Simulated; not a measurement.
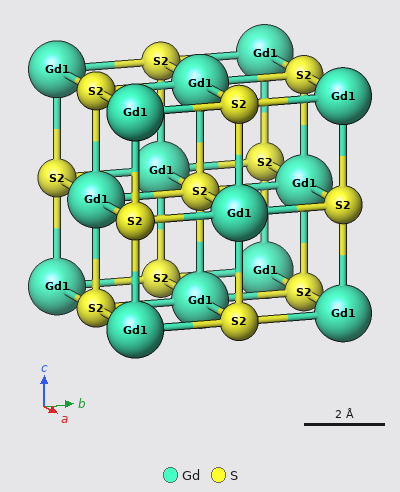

Fig. 1: The input geometry (ball-and-stick view of the cell 4 times as large as that of the calculation, set on its symmetry axes, seen slightly off an axis; atoms are numbered from 1 in the order of the input).

GdS: single-point calculation

GdS (Fm-3m, 2 atoms in the cell), computed with DFT, LDA, all-electron LAPW, scalar-relativistic, no spin polarisation.

The structure derives from a Materials Project entry. It belongs to a series of runs on one base structure; here: no spin polarisation, LAPW. Figures and captions count atoms from 1; the log counts them from 0 in places.

Input file
```yaml
crystal:
  lattice:
    - [0.0, 2.7955983963, 2.7955983963]
    - [2.7955983963, 0.0, 2.7955983963]
    - [2.7955983963, 2.7955983963, 0.0]
  atoms:
    - { symbol: Gd, position: [0.0, 0.0, 0.0] }
    - { symbol: S, position: [0.5, 0.5, 0.5] }
kpoints:
  mp_grid: { grid: [12, 12, 12] }
scf:
  occupations: { method: fermi_dirac, width: 0.05 }
hamiltonian:
  xc: lda
  pseudopotentials: { kind: all_electron, lapw: { basis_error: 0.001 } }
output:
  forces: true
  stress: true
  eigenvalues: false
  populations: true
  dos: { projected: true, de: 0.1, e_range: [-8, 5] }
```

Run as:
```bash
dft run input.yaml --threads 1 --pin off --max-ram 3072MiB --backend cpu --events-out ev --progress --plain --runs-dir out
```

Log
```
settings of this run that can trade accuracy for cost: output.eigenvalues: false. Do not mix this run's numbers with those of runs without the same settings; the input reference describes each key
Gd: projections on atomic orbitals take those of the free atom 1s2 2s2 2p6 3s2 3p6 3d10 4s2 4p6 4d10 4f7 5s2 5p6 5d1 6s2, of charge +0.00 (hamiltonian.pseudopotentials.projection_atoms)
S: projections on atomic orbitals take those of the free atom 1s2 2s2 2p6 3s2 3p4, of charge +0.00 (hamiltonian.pseudopotentials.projection_atoms)
LAPW: plane waves up to 7.381 Å⁻¹, error target 1.0e-3 eV per atom; small_component_spin mean_spin; S in spheres of 1.200 Å, 14 of its electrons in bands, Dirac shells []; Gd in spheres of 1.596 Å, 34 of its electrons in bands, Dirac shells [] (how accurate: hamiltonian.pseudopotentials.lapw.basis_error, Limitations)
band count auto-derived: 31 (N_el = 48.0; filled up to band 24; 29 by the electrons, moments and atoms)
Engine: dft, aarch64-unknown-linux-gnu
Pseudopotentials: kind: all_electron
Pseudopotential: Gd, LAPW, valence charge 34, lapw/all_electron/scalar/gaussian/Gd, Koelling and Harmon's equation, gaussian nucleus
Pseudopotential: S, LAPW, valence charge 14, lapw/all_electron/scalar/gaussian/S, Koelling and Harmon's equation, gaussian nucleus
Functional definition: SPW92
  exchange = slater_x
  correlation = pw_c
Crystal: 2 atoms, lattice volume = 43.697 Å³
Basis set: ecut = 207.5384578969719 eV, 307 PW (Γ), exchange–correlation at level 2
Bands: 31, of which v1, the nominal top of the filled ones, is band 24 counted from 1 (23 counted from 0)
Symmetry: 48 space group operations
Space group: Fm-3m (ITA 225), of the structure as read, at distance tolerance 3.5e-5 Å
k-points: 72 of 1728
Non-local potential: Gd, projectors of the file, none
Non-local potential: S, projectors of the file, none
Initial density: superposition of atomic densities (chi_scale 0.1, normalization cell, long waves kept (reshape's long-wave potential 0.00 eV rms))
Initial wavefunctions: plane waves of lowest kinetic energy (no species holds an atomic orbital)
Functional: x = slater, c = lda
iter 1 solved again at ethr=9.35e-4 eV; its pass at ethr=1.00e-1 eV (dr2=4.49e-1 eV) is discarded
SCF iter   1: F=—  HF=-317317.404793 eV  |F-HF|=—  |Δ(HF+E_count)|=         —  Δρ=2.72e-2  dr2=4.48e-1  ethr=9.35e-4  ⟨swp⟩=2.1  Hψ=13949  notcnv=0
preconditioner: auto → Kerker (q_TF=auto, 2.771 Å⁻¹)  [metal: Δε(μ)=0.003 eV  Ē_g=9.867 eV  σ=0.050 eV  W_gap=0.01  n_scr=14 (ndim 8)  ℏωp=26.3 eV  f_vac=0.000  D(μ)=46.60/eV (n_scr^D=1988)]
SCF iter   2: F=—  HF=-317337.260002 eV  |F-HF|=—  |Δ(HF+E_count)|=    1.99e1  Δρ=1.79e-1  dr2=2.50e1  ethr=9.33e-4  ⟨swp⟩=3.3  Hψ=8102  notcnv=0  recentre
SCF iter   3: F=—  HF=-317316.543071 eV  |F-HF|=—  |Δ(HF+E_count)|=    2.07e1  Δρ=2.09e-2  dr2=2.80e-1  ethr=9.33e-4  ⟨swp⟩=3.0  Hψ=7651  notcnv=0
SCF iter   4: F=—  HF=-317316.195872 eV  |F-HF|=—  |Δ(HF+E_count)|=   3.47e-1  Δρ=1.27e-2  dr2=1.33e-1  ethr=5.83e-4  ⟨swp⟩=2.0  Hψ=6412  notcnv=0
SCF iter   5: F=—  HF=-317316.786067 eV  |F-HF|=—  |Δ(HF+E_count)|=         —  Δρ=2.46e-2  dr2=4.62e-1  ethr=2.78e-4  ⟨swp⟩=2.8  Hψ=7227  notcnv=0
the basis was enlarged: its passes take 751.3 KiB over the memory plan, 1 of 1 planned eigensolver slots
SCF iter   6: F=—  HF=-317316.130154 eV  |F-HF|=—  |Δ(HF+E_count)|=   6.56e-1  Δρ=7.06e-3  dr2=3.90e-2  ethr=2.78e-4  ⟨swp⟩=2.7  Hψ=7061  notcnv=0
iter 7 solved again at ethr=4.81e-6 eV; its pass at ethr=8.14e-5 eV (dr2=2.31e-3 eV) is discarded
SCF iter   7: F=—  HF=-317316.120169 eV  |F-HF|=—  |Δ(HF+E_count)|=   9.99e-3  Δρ=2.01e-3  dr2=2.30e-3  ethr=4.81e-6  ⟨swp⟩=2.0  Hψ=11749  notcnv=0
SCF iter   8: F=—  HF=-317316.117658 eV  |F-HF|=—  |Δ(HF+E_count)|=   2.51e-3  Δρ=1.60e-3  dr2=1.51e-3  ethr=4.80e-6  ⟨swp⟩=2.2  Hψ=7004  notcnv=0
SCF iter   9: F=—  HF=-317316.118715 eV  |F-HF|=—  |Δ(HF+E_count)|=   1.06e-3  Δρ=1.55e-3  dr2=1.67e-3  ethr=3.14e-6  ⟨swp⟩=2.0  Hψ=6990  notcnv=0
SCF iter  10: F=—  HF=-317316.116397 eV  |F-HF|=—  |Δ(HF+E_count)|=   2.32e-3  Δρ=3.40e-4  dr2=4.85e-5  ethr=3.14e-6  ⟨swp⟩=2.0  Hψ=6990  notcnv=0
SCF iter  11: F=—  HF=-317316.116387 eV  |F-HF|=—  |Δ(HF+E_count)|=   1.02e-5  Δρ=1.67e-4  dr2=1.21e-5  ethr=1.01e-7  ⟨swp⟩=2.2  Hψ=7002  notcnv=0
SCF iter  12: F=—  HF=-317316.116367 eV  |F-HF|=—  |Δ(HF+E_count)|=   1.95e-5  Δρ=4.99e-5  dr2=1.03e-6  ethr=2.52e-8  ⟨swp⟩=2.0  Hψ=6990  notcnv=0
SCF iter  13: F=—  HF=-317316.116365 eV  |F-HF|=—  |Δ(HF+E_count)|=   2.05e-6  Δρ=8.70e-6  dr2=3.92e-8  ethr=2.14e-9  ⟨swp⟩=2.1  Hψ=6998  notcnv=0
SCF iter  14: F=-317316.116365 eV  HF=-317316.116365 eV  |F-HF|=4.77e-9  |Δ(HF+E_count)|=   2.63e-8  Δρ=2.00e-6  dr2=1.80e-9  ethr=8.16e-11  ⟨swp⟩=2.0  Hψ=6990  notcnv=0
SCF 1 converged in 14 iterations: F = -317316.116365 eV  dr2 = 1.80e-9
```

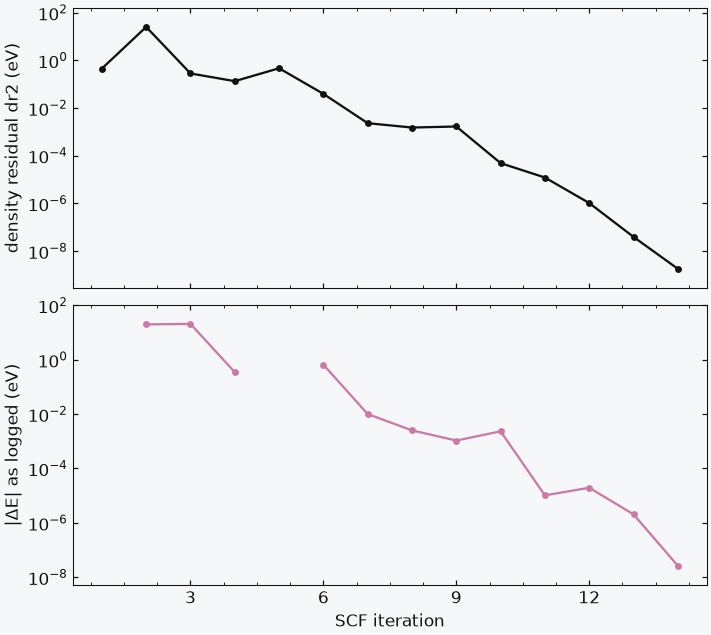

Fig. 2: Convergence of the self-consistent field: density residual dr2 and size of the energy change against the SCF iteration. The residual falls unevenly and jumps up by a factor of two or more 2 times on the way down.

```
SCF converged after 14 iterations
Free energy (F): -317316.116365 eV
Harris-Foulkes:  -317316.116365 eV  (|F-HF|=4.77e-9)
Internal energy: -317315.797012 eV  (E = F + TS)
E sigma→0 (E₀):  -317315.956689 eV
Entropy (-TS):   -0.319353 eV (-159.676 meV/atom)
Fermi energy:    14.287206 eV
--- Per-component energies (eV) ---
  E_band       = -3857.853234
  E_kinetic    = 343923.248872
  E_xc         = -7258.574343
  E_electrostatic = -653980.471541  (all electrons and nuclei)
  E_smearing   = -0.319353  (= −TS)
  E_closure    = 0.000000  (closes the sum)
  E_atoms      = -317299.270352  (free atoms, spherical and without spin; not in F)
  Σ components = -317316.116365   (vs F -317316.116365, Δ=0.00e0)
  Basis errors (estimates in eV, not in F): energy 3.6e-4 per atom: plane waves 3.5e-4 (2.0e-4 summed), levels above the bands 9.1e-23, relativity 9.8e-9, radial functions 9.4e-6, core shells 1.3e-7; eigenvalues (radial functions only) 2.4e-6; not estimated: angular momenta, meshes, grids; target (lapw.basis_error) 1.0e-3; muffin-tin radii S 1.200 Å, Gd 1.596 Å
--- Forces (eV/Å), atoms counted from 1 ---
  atom   1  Gd    -0.00000000     0.00000000     0.00000000
  atom   2  S      0.00000000    -0.00000000     0.00000000
  max |Σ_I F_I| component: 9.04e-31 eV/Å
--- Stress (GPa, compression-positive) ---
       -6.464147       0.000000      -0.000000
        0.000000      -6.464147       0.000000
       -0.000000       0.000000      -6.464147
  P = ⅓ Tr σ = -6.4641 GPa (-64.641 kbar)
--- Band table (eV; the first three rows and the last of 72) ---
  k-point 0: bands = ["-251.5908", "-251.5908", "-251.5908", "-190.6587", "-136.3517", "-136.3517", "-136.3517", "-123.6523", "-123.6523", "-123.6523", "-123.6429", "-123.6429", "-27.7362", "-5.6619", "-5.6619", "-5.6619", "0.4904", "11.6455", "11.6455", "11.6455", "14.1203", "14.3533", "14.3533", "14.3533", "14.7936", "14.7936", "14.7936", "15.5679", "15.5679", "15.5679", "16.4358"]
  k-point 1: bands = ["-251.5908", "-251.5908", "-251.5908", "-190.6587", "-136.3517", "-136.3517", "-136.3517", "-123.6523", "-123.6523", "-123.6523", "-123.6429", "-123.6429", "-27.7343", "-5.7108", "-5.6648", "-5.6648", "0.5821", "11.3494", "11.5180", "11.5180", "14.1109", "14.3298", "14.3298", "14.3536", "14.6217", "14.6623", "14.6623", "15.7321", "15.7511", "15.7511", "16.8426"]
  k-point 2: bands = ["-251.5908", "-251.5908", "-251.5908", "-190.6587", "-136.3517", "-136.3517", "-136.3517", "-123.6523", "-123.6523", "-123.6523", "-123.6429", "-123.6429", "-27.7291", "-5.8391", "-5.6725", "-5.6725", "0.8319", "10.6532", "11.2034", "11.2034", "14.0883", "14.2807", "14.2807", "14.3547", "14.4437", "14.4831", "14.4831", "15.9661", "16.1961", "16.1961", "17.8037"]
  k-point 71: bands = ["-251.5908", "-251.5908", "-251.5908", "-190.6587", "-136.3517", "-136.3517", "-136.3517", "-123.6523", "-123.6523", "-123.6523", "-123.6429", "-123.6429", "-27.6987", "-5.9674", "-5.9674", "-5.8932", "1.3468", "10.0068", "10.5907", "10.5907", "14.1339", "14.1339", "14.2497", "14.2497", "14.2863", "14.3076", "14.3747", "16.7468", "16.7468", "18.6873", "19.5118"]
--- Löwdin populations: 2 sites ---
  site symbol       q [e]
     0     Gd     63.7516
     1      S     16.1487
  spilling = 0.001246 (of n_electrons = 80.000000)
settings of this run that can trade accuracy for cost: output.eigenvalues: false. Do not mix this run's numbers with those of runs without the same settings; the input reference describes each key
```

File populations.tsv
```
# site	symbol	l	j	q
# orbitals = lowdin
# n_electrons = 80.000000
# spilling = 0.001246
# projection_atom_Gd: 1s2 2s2 2p6 3s2 3p6 3d10 4s2 4p6 4d10 4f7 5s2 5p6 5d1 6s2
# projection_atom_S: 1s2 2s2 2p6 3s2 3p4
0	Gd	0_1S	-	1.999999
0	Gd	0_2S	-	1.999985
0	Gd	0_3S	-	1.999825
0	Gd	0_4S	-	1.998076
0	Gd	0_5S	-	1.971196
0	Gd	0_6S	-	0.392557
0	Gd	1_2P	-	6.000000
0	Gd	1_3P	-	5.999993
0	Gd	1_4P	-	5.999875
0	Gd	1_5P	-	5.977494
0	Gd	2_3D	-	9.999996
0	Gd	2_4D	-	9.999867
0	Gd	2_5D	-	1.787812
0	Gd	3_4F	-	7.624940
1	S	0_1S	-	1.999834
1	S	0_2S	-	1.989912
1	S	0_3S	-	1.605974
1	S	1_2P	-	5.998850
1	S	1_3P	-	4.554146
```

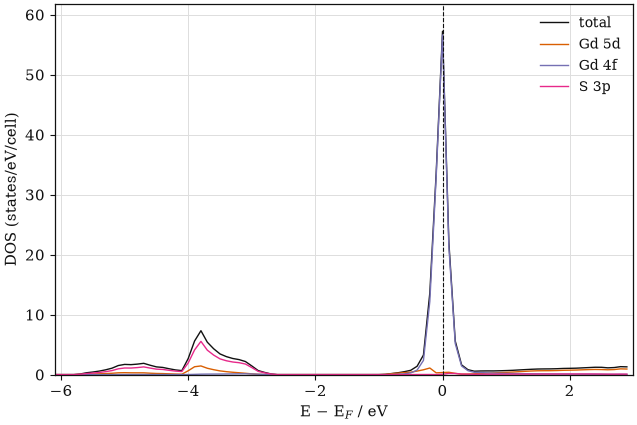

Fig. 3: Density of states (projected on atomic shells), with energies from the Fermi level. There are states at the Fermi level: a metal at this level of theory.

Key numbers

| quantity | value |
| --- | --- |
| outcome | converged |
| space group (tolerance 0.01 Å) | Fm-3m (225) |
| electrons in bands (core shells apart) | 48 |
| free energy | −317316.1164 eV |
| Fermi energy | 14.287 eV |
| pressure | −6.46 GPa |
| electronic character | metal |
| largest force (length of the vector) | under 0.001 eV/Å |
| hardware | 1 thread of Arm Neoverse V1, 24 GiB of memory available, shared host |
| wall time | 24 s |
| peak memory | 0.38 GiB |

Notes

The f shell of Gd is treated without spin polarisation, U or a localised state, so a metallic result may be an artefact of the set-up. The cell is under a tension of 6.5 GPa at this level, so it is not at its equilibrium volume.
